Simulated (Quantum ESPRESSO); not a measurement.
**Electronic-structure run, with input and output: BiAu$_{2}$ (part 2 of 2)**

BiAu$_{2}$ (6 atoms in the cell); Kohn-Sham DFT of a periodic cell, PBEsol, PseudoDojo 0.4.1 SR PBEsol standard, no spin polarisation (Quantum ESPRESSO 7.5); cutoff 1034.03 eV, 6×6×6 k-mesh, fermi-dirac of 0.05 eV. The structure derives from an entry of the Crystallography Open Database.

Geometry of the input (Å; fractional positions):
```
0.0000  3.9710  3.9710
3.9710  0.0000  3.9710
3.9710  3.9710  0.0000
Bi 0.7500  0.7500  0.7500
Bi 0.5000  0.5000  0.5000
Au 0.1250  0.6250  0.1250
Au 0.1250  0.1250  0.6250
Au 0.6250  0.1250  0.1250
Au 0.1250  0.1250  0.1250
```

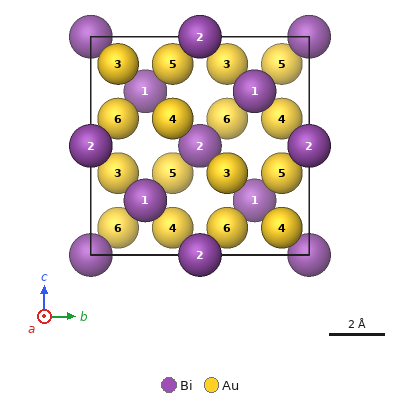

*The input geometry (spheres-only view of the cell 4 times as large as that of the calculation, set on its symmetry axes, along the a axis; atoms are numbered from 1 in the order of the input). An atom can appear more than once, as a periodic image.*

**What the program printed, continued**
```
          k = 0.2357 0.2357-0.2357 (  9459 PWs)   bands (ev):

   -88.5211 -88.5131 -88.5110 -88.5110 -39.9769 -39.8674 -39.8674 -39.8659
   -39.8255 -39.8255 -39.7881 -39.7778 -39.7778 -39.7539 -39.7421 -39.7421
    -5.8537  -5.8537  -5.8399  -5.8165  -5.8165  -5.7690  -5.7690  -5.7579
    -5.7407  -5.7407   4.8393   6.7939   9.3972  10.9646  11.1976  11.1976
    11.5920  11.5920  11.9942  12.0296  12.0296  12.5777  13.0020  13.0020
    13.2419  13.5999  13.5999  13.8814  14.0132  14.0132  14.3237  14.3237
    14.8168  15.4400  15.4400  15.6124  16.8742  17.5880  17.5880  19.8859
    19.8859  20.1433  21.1460  22.7761  22.7761  24.0351  24.0351  24.7812
    27.4329  27.4329  28.8331  29.0363

          k =-0.3536-0.3536 0.3536 (  9438 PWs)   bands (ev):

   -88.5202 -88.5141 -88.5110 -88.5110 -39.9643 -39.8640 -39.8640 -39.8457
   -39.8213 -39.8038 -39.8038 -39.8026 -39.8026 -39.7539 -39.7425 -39.7425
    -5.8547  -5.8547  -5.8384  -5.8147  -5.8147  -5.7710  -5.7710  -5.7599
    -5.7396  -5.7396   5.1935   6.3848   9.3546  11.1235  11.3071  11.3071
    12.0364  12.0364  12.1058  12.1058  12.1776  12.4708  12.7967  12.7967
    12.9200  13.1019  13.1019  13.8699  13.9905  13.9905  14.0971  14.0971
    14.5069  15.2792  15.2792  15.6123  17.5423  17.8638  17.8638  19.4610
    20.7104  20.7104  21.5976  21.6436  21.6436  25.4420  25.4420  26.8400
    27.2120  27.2120  27.5177  29.5788

          k = 0.2357 0.0000-0.0000 (  9489 PWs)   bands (ev):

   -88.5224 -88.5118 -88.5110 -88.5110 -39.9961 -39.8820 -39.8714 -39.8714
   -39.8387 -39.8338 -39.7597 -39.7591 -39.7591 -39.7529 -39.7428 -39.7428
    -5.8497  -5.8497  -5.8472  -5.8226  -5.8167  -5.7711  -5.7610  -5.7464
    -5.7462  -5.7462   4.4532   7.3359   9.3181  10.9047  11.0139  11.0139
    11.2391  11.2391  11.6695  11.7691  11.8354  12.8600  13.6765  13.6765
    13.7094  13.7975  13.7975  13.8769  13.9722  14.0836  14.6314  14.6314
    15.1523  15.6653  15.7988  15.7988  16.6009  16.9859  18.1067  18.1067
    20.0026  20.1664  20.8100  20.8100  23.3676  23.6517  24.2768  24.2768
    26.8139  27.5149  27.5149  30.3389

          k = 0.3536 0.1179-0.1179 (  9432 PWs)   bands (ev):

   -88.5211 -88.5131 -88.5110 -88.5110 -39.9753 -39.8807 -39.8618 -39.8601
   -39.8334 -39.8236 -39.7844 -39.7779 -39.7611 -39.7593 -39.7487 -39.7443
    -5.8564  -5.8535  -5.8400  -5.8163  -5.8086  -5.7803  -5.7679  -5.7549
    -5.7415  -5.7382   4.8081   6.8612   9.5087  10.9009  11.2122  11.2367
    11.4417  11.4539  11.6911  12.0664  12.3756  12.5247  13.0386  13.2221
    13.2636  13.5698  13.6836  13.8049  13.8883  14.0206  14.1420  14.2644
    14.9634  14.9723  15.5710  15.7676  16.5084  17.8951  18.4238  19.4125
    20.2996  20.4438  21.2934  21.8915  22.9880  23.3836  24.2211  25.3008
    26.6907  26.8086  28.1607  29.0326

          k =-0.2357-0.4714 0.4714 (  9454 PWs)   bands (ev):

   -88.5198 -88.5145 -88.5110 -88.5110 -39.9557 -39.8738 -39.8568 -39.8494
   -39.8203 -39.8128 -39.8041 -39.8024 -39.7797 -39.7592 -39.7526 -39.7445
    -5.8608  -5.8562  -5.8313  -5.8105  -5.8081  -5.7804  -5.7747  -5.7645
    -5.7380  -5.7337   5.2580   6.3720   9.4734  11.0612  11.2827  11.3998
    11.7214  11.8413  11.9221  12.2012  12.4223  12.4748  12.7545  12.8124
    13.0460  13.1477  13.1595  13.7344  13.8327  13.9389  14.0938  14.1664
    14.4614  14.9743  15.5341  15.7168  16.9766  18.3410  18.3909  19.2698
    20.1259  20.5901  21.9466  22.0843  23.4378  24.6085  24.9763  25.8241
    26.8185  27.0784  28.0321  28.7013

          k =-0.1179-0.3536 0.3536 (  9468 PWs)   bands (ev):

   -88.5202 -88.5141 -88.5110 -88.5110 -39.9611 -39.8722 -39.8597 -39.8550
   -39.8262 -39.8142 -39.8063 -39.7823 -39.7779 -39.7591 -39.7531 -39.7440
    -5.8596  -5.8569  -5.8303  -5.8141  -5.8088  -5.7771  -5.7717  -5.7673
    -5.7371  -5.7352   5.1238   6.5136   9.4649  11.0371  11.1428  11.3603
    11.6038  11.8650  11.8687  12.1450  12.5172  12.5855  12.6197  12.8779
    13.0671  13.1993  13.4245  13.8186  13.8590  13.9522  14.1306  14.3399
    14.4812  15.0257  15.5897  15.7635  16.6759  17.8626  18.8874  19.3873
    19.5697  20.2481  22.0211  22.7671  23.4499  23.6202  25.4672  25.9563
    26.4832  26.5757  28.2222  28.5368

          k = 0.0000-0.2357 0.2357 (  9463 PWs)   bands (ev):

   -88.5217 -88.5126 -88.5110 -88.5110 -39.9843 -39.8767 -39.8698 -39.8658
   -39.8355 -39.8273 -39.7811 -39.7614 -39.7590 -39.7577 -39.7494 -39.7423
    -5.8545  -5.8536  -5.8388  -5.8192  -5.8148  -5.7712  -5.7667  -5.7570
    -5.7419  -5.7395   4.6595   7.0416   9.4055  10.9386  11.0815  11.1062
    11.2730  11.5619  11.7720  11.8342  12.1520  12.6350  13.1632  13.1954
    13.5532  13.8003  13.8041  13.8782  13.9454  13.9767  14.1271  14.8590
    15.1167  15.2358  15.8807  16.0537  16.0822  16.8520  18.5868  18.9918
    19.2562  20.8511  20.8806  22.2489  23.2309  23.4484  24.5506  24.6526
    26.5000  26.7481  28.0232  29.9666

          k = 0.4714 0.0000-0.0000 (  9421 PWs)   bands (ev):

   -88.5202 -88.5141 -88.5110 -88.5110 -39.9583 -39.8900 -39.8471 -39.8471
   -39.8347 -39.8182 -39.7876 -39.7807 -39.7807 -39.7754 -39.7458 -39.7458
    -5.8564  -5.8564  -5.8405  -5.8097  -5.7963  -5.7949  -5.7741  -5.7531
    -5.7384  -5.7384   5.0536   6.6017   9.8096  10.8819  11.3726  11.3726
    11.5419  11.5419  11.5993  12.2537  12.3013  12.6336  13.0381  13.0381
    13.0717  13.4544  13.4544  13.4765  13.6652  13.7748  14.0662  14.2012
    14.2012  14.3869  15.7893  15.7893  16.7733  19.4130  19.4130  19.7129
    21.0544  21.0544  21.0950  21.4507  21.9608  23.5840  23.5840  25.1242
    26.4132  28.1560  28.1560  28.5150

          k =-0.1179-0.5893 0.5893 (  9441 PWs)   bands (ev):

   -88.5186 -88.5156 -88.5110 -88.5110 -39.9354 -39.8959 -39.8410 -39.8373
   -39.8195 -39.8150 -39.8054 -39.8014 -39.7833 -39.7771 -39.7544 -39.7460
    -5.8624  -5.8588  -5.8281  -5.8039  -5.8015  -5.7881  -5.7828  -5.7656
    -5.7354  -5.7319   5.4741   6.1966   9.9287  10.7549  11.3948  11.5112
    11.6334  11.7726  11.8508  12.2084  12.4326  12.4398  12.6479  12.8594
    12.9787  13.2103  13.3335  13.4110  13.4963  13.8830  13.9587  14.0936
    14.1483  14.4083  15.7755  15.8228  17.0673  18.8069  19.4637  20.0756
    20.3693  20.5418  22.2638  22.7326  22.8984  23.9362  24.3189  25.2707
    26.0191  26.9561  27.0236  27.7866

          k =-0.0000-0.4714 0.4714 (  9491 PWs)   bands (ev):

   -88.5186 -88.5156 -88.5110 -88.5110 -39.9369 -39.8864 -39.8470 -39.8427
   -39.8317 -39.8241 -39.7852 -39.7849 -39.7800 -39.7747 -39.7725 -39.7456
    -5.8652  -5.8591  -5.8223  -5.8002  -5.7993  -5.7911  -5.7859  -5.7713
    -5.7349  -5.7293   5.5220   6.1646   9.6307  10.9619  11.2473  11.5702
    11.6751  11.7816  12.0956  12.1517  12.2173  12.2996  12.4634  12.7770
    13.1204  13.3343  13.5527  13.6622  13.7402  13.7593  13.9269  14.1901
    14.2228  14.5734  15.7711  16.2022  16.6938  17.7860  18.9245  19.6276
    20.2158  20.3515  22.9606  23.3723  23.6364  24.1098  25.4691  25.6563
    25.6798  27.0730  27.1448  27.2792

          k =-0.7071 0.0000 0.0000 (  9432 PWs)   bands (ev):

   -88.5171 -88.5171 -88.5110 -88.5110 -39.9150 -39.9150 -39.8204 -39.8204
   -39.8165 -39.8165 -39.8108 -39.8108 -39.7968 -39.7968 -39.7463 -39.7463
    -5.8599  -5.8599  -5.8222  -5.8222  -5.7919  -5.7919  -5.7711  -5.7711
    -5.7343  -5.7343   5.8309   5.8309  10.4693  10.4693  11.5029  11.5029
    11.8640  11.8640  11.8791  11.8791  12.4049  12.4049  12.7689  12.7689
    13.0027  13.0027  13.1878  13.1878  13.5295  13.5295  14.0050  14.0050
    14.0987  14.0987  15.7814  15.7814  18.4946  18.4946  20.2477  20.2477
    20.5215  20.5215  22.2084  22.2084  23.2349  23.2349  25.2096  25.2096
    25.4288  25.4288  26.5980  26.5980

          k =-0.2357-0.4714 0.7071 (  9448 PWs)   bands (ev):

   -88.5198 -88.5145 -88.5110 -88.5110 -39.9527 -39.8843 -39.8521 -39.8480
   -39.8285 -39.8137 -39.8060 -39.7803 -39.7802 -39.7614 -39.7546 -39.7497
    -5.8606  -5.8590  -5.8293  -5.8098  -5.7998  -5.7898  -5.7752  -5.7654
    -5.7352  -5.7341   5.1966   6.4670   9.6652  10.8453  11.1522  11.5019
    11.5688  11.7949  11.8215  12.1041  12.4862  12.6048  12.6315  12.9608
    13.0792  13.2965  13.4574  13.5676  13.7565  13.8734  14.1251  14.1651
    14.3205  14.9867  15.5208  15.9843  16.2945  18.5360  19.3317  19.3982
    20.0128  20.3779  22.1619  22.8232  22.9339  23.5140  24.8949  26.1959
    26.2103  26.9109  27.2381  28.0788

          k =-0.1179-0.3536 0.5893 (  9444 PWs)   bands (ev):

   -88.5186 -88.5156 -88.5110 -88.5110 -39.9367 -39.8877 -39.8470 -39.8439
   -39.8303 -39.8096 -39.8090 -39.7828 -39.7815 -39.7736 -39.7587 -39.7510
    -5.8643  -5.8604  -5.8204  -5.8041  -5.7975  -5.7918  -5.7830  -5.7732
    -5.7337  -5.7301   5.5232   6.1619   9.6740  10.8079  11.2671  11.6300
    11.6866  11.8405  11.9829  12.1195  12.2243  12.3500  12.5910  12.8433
    13.0217  13.2532  13.5149  13.6051  13.6884  13.8725  13.9730  14.1765
    14.2204  14.8144  15.7237  15.9695  16.6563  17.6190  19.2263  19.8797
    20.1995  20.4467  22.4380  23.2266  23.3114  24.3859  25.2881  25.6884
    26.5533  26.6777  27.2997  27.8547

          k =-0.7071 0.2357 0.0000 (  9476 PWs)   bands (ev):

   -88.5171 -88.5171 -88.5110 -88.5110 -39.9126 -39.9126 -39.8392 -39.8392
   -39.8133 -39.8133 -39.8072 -39.8072 -39.7794 -39.7794 -39.7544 -39.7544
    -5.8630  -5.8630  -5.8124  -5.8124  -5.7927  -5.7927  -5.7800  -5.7800
    -5.7312  -5.7312   5.8490   5.8490  10.2314  10.2314  11.5652  11.5652
    11.7586  11.7586  11.9032  11.9032  12.5109  12.5109  12.6190  12.6190
    13.1612  13.1612  13.3061  13.3061  13.7782  13.7782  13.9862  13.9862
    14.3604  14.3604  15.8643  15.8643  17.3028  17.3028  20.1762  20.1762
    20.5183  20.5183  22.4444  22.4444  23.8795  23.8795  25.0903  25.0903
    26.2415  26.2415  27.8441  27.8441

     the Fermi energy is    17.1245 ev

!    total energy              =   -1507.11614383 Ry
     estimated scf accuracy    <          3.6E-10 Ry
     smearing contrib. (-TS)   =      -0.00119267 Ry
     internal energy E=F+TS    =   -1507.11495116 Ry

     The total energy is F=E-TS. E is the sum of the following terms:
     one-electron contribution =    -510.27724541 Ry
     hartree contribution      =     314.27622384 Ry
     xc contribution           =    -286.97108255 Ry
     ewald contribution        =   -1024.14284703 Ry

     convergence has been achieved in   8 iterations

     Forces acting on atoms (cartesian axes, Ry/au):

     atom    1 type  1   force =    -0.00000000    0.00000000   -0.00000000
     atom    2 type  1   force =     0.00000000   -0.00000000    0.00000000
     atom    3 type  2   force =    -0.00000000    0.00000000   -0.00000000
     atom    4 type  2   force =     0.00000000    0.00000000   -0.00000000
     atom    5 type  2   force =    -0.00000000   -0.00000000   -0.00000000
     atom    6 type  2   force =    -0.00000000    0.00000000    0.00000000

     Total force =     0.000000     Total SCF correction =     0.000000

     Computing stress (Cartesian axis) and pressure

          total   stress  (Ry/bohr**3)                   (kbar)     P=        0.64
   0.00000436  -0.00000000  -0.00000000            0.64       -0.00       -0.00
  -0.00000000   0.00000436  -0.00000000           -0.00        0.64       -0.00
  -0.00000000  -0.00000000   0.00000436           -0.00       -0.00        0.64

=------------------------------------------------------------------------------=
   JOB DONE.
=------------------------------------------------------------------------------=
```

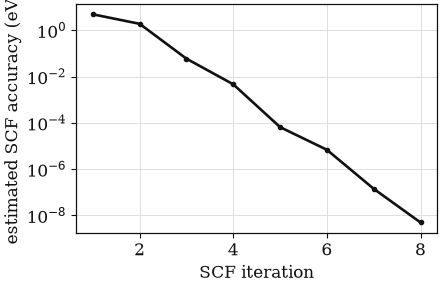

*Convergence of the self-consistent field: estimated SCF accuracy against the iteration.*

The field takes 8 iterations in all.

**Key numbers**

```json
{"quantity": "outcome", "value": "converged"}
{"quantity": "space group (tolerance 0.01 Å)", "value": "Fd-3m (227)"}
{"quantity": "electrons treated", "value": "106"}
{"quantity": "free energy", "value": "−20505.3598 eV"}
{"quantity": "Fermi energy", "value": "17.124 eV"}
{"quantity": "gap on the k-point mesh", "value": "none (metallic)"}
{"quantity": "pressure", "value": "0.06 GPa"}
{"quantity": "largest force (length of the vector)", "value": "under 0.001 eV/Å"}
{"quantity": "wall time", "value": "6.7 min (CPU time 13 min)"}
{"quantity": "peak memory", "value": "0.82 GiB"}
```

Spin–orbit coupling is left out, which matters for Au and Bi.

Hardware: 2 MPI ranks of Arm Neoverse V2. The host was shared with other jobs.
